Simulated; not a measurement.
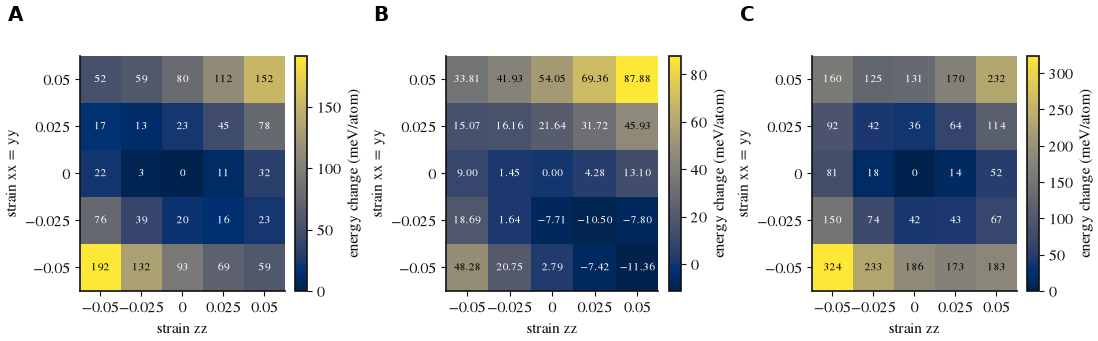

Each panel shows the map of the energy change over strain zz and strain xx = yy for one of these solids: Ga, Cmcm (No. 63), 18.7 Å³/atom; TePd, P6_3/mmc (No. 194), 21.2 Å³/atom; W₃N₄, Pm-3m (No. 221), 10.4 Å³/atom.

Calculation: biaxial strain in the xy plane and strain along z of a crystal, fractional coordinates fixed, by plane-wave density functional theory with PAW datasets, free energies less that of the undisturbed cell, pressure positive in compression. Level: PBEsol, no spin polarisation.

Q: Which panel belongs to which solid?

A: A is TePd (energy change from 0 meV/atom to 192 meV/atom); B is Ga (energy change from −11.36 meV/atom to 87.88 meV/atom); C is W₃N₄ (energy change from 0 meV/atom to 324 meV/atom).

For Ga, limits of the calculation: reference crystal is not relaxed.

For TePd, limits of the calculation: reference crystal is not relaxed.

Timing: 75 of the runs behind this (PBEsol single point; inputs of 2 to 7 atoms) needed 1.5 to 41 s of wall time each (median 16 s), on 1 to 2 threads of various AMD EPYC, Arm Neoverse and Intel Xeon processors. The hosts were shared with other jobs. The program was a development build.
